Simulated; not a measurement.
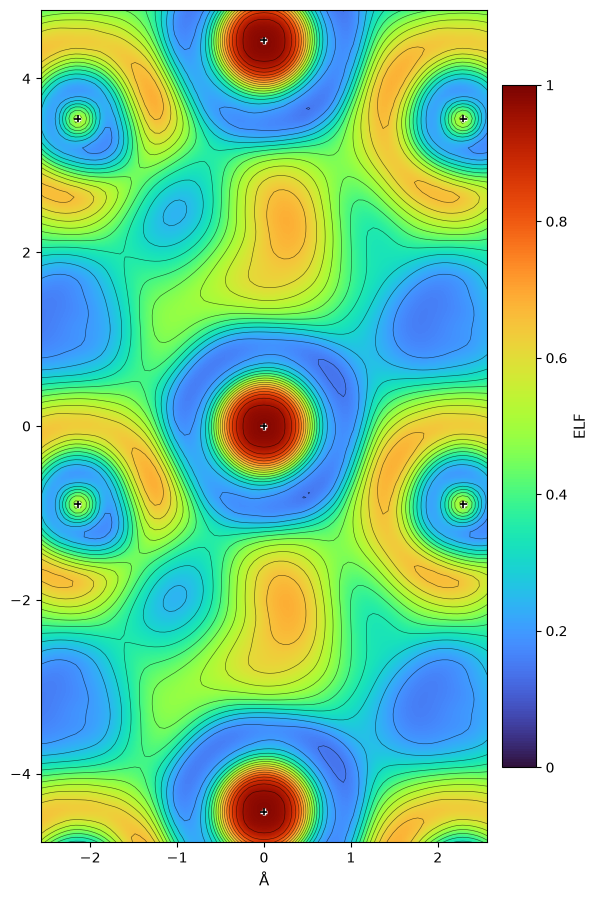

The electron localisation function on a plane through atoms (crosses mark nuclei in the plane).

These are results of Kohn-Sham DFT of a periodic cell, PBEsol, built-in PAW, not measurements.

Candidates:
A. CoSi, a = 4.44 Å, b = 4.44 Å, c = 4.44 Å, α = 90.00°, β = 90.00°, γ = 90.00°. Space group P2₁3; spin-polarised.
B. Zn12H2O (slab), a = 5.33 Å, b = 4.95 Å, c = 23.93 Å, α = 90.00°, β = 90.00°, γ = 90.00°. Not relaxed (largest force 0.5 eV/Å).
C. Ag, a = 3.23 Å, b = 3.23 Å, c = 3.23 Å, α = 90.00°, β = 90.00°, γ = 90.00°. Space group Im-3m; a cell that goes back to a database of computed crystals (as listed there, or changed since), not necessarily the ambient phase.

Q: Which candidate gave the map?

A: Candidate A: CoSi on the (010) plane of the conventional cell, which holds Co and Si. Co–Si (2.33 Å): the ELF peaks at about 0.70 in the valence shell of Si, 0.9 Å from its nucleus, and is about 0.45 at the midpoint. Co–Si (2.47 Å): the ELF peaks at about 0.70 in the valence shell of Si, 0.9 Å from its nucleus, and is about 0.45 at the midpoint.

Timing: 3 timed runs behind this needed 3.4 s to 2.5 min of wall time each, on 2 to 4 threads of Arm Neoverse V1 or Arm Neoverse V2. Among them: PBEsol cell relaxation, 3.4 s on 2 threads; PBEsol single point (8 atoms), 4.1 s on 4 threads. The times give a sense of scale, and aren't a controlled comparison. The hosts were shared with other jobs. The program was a development build.
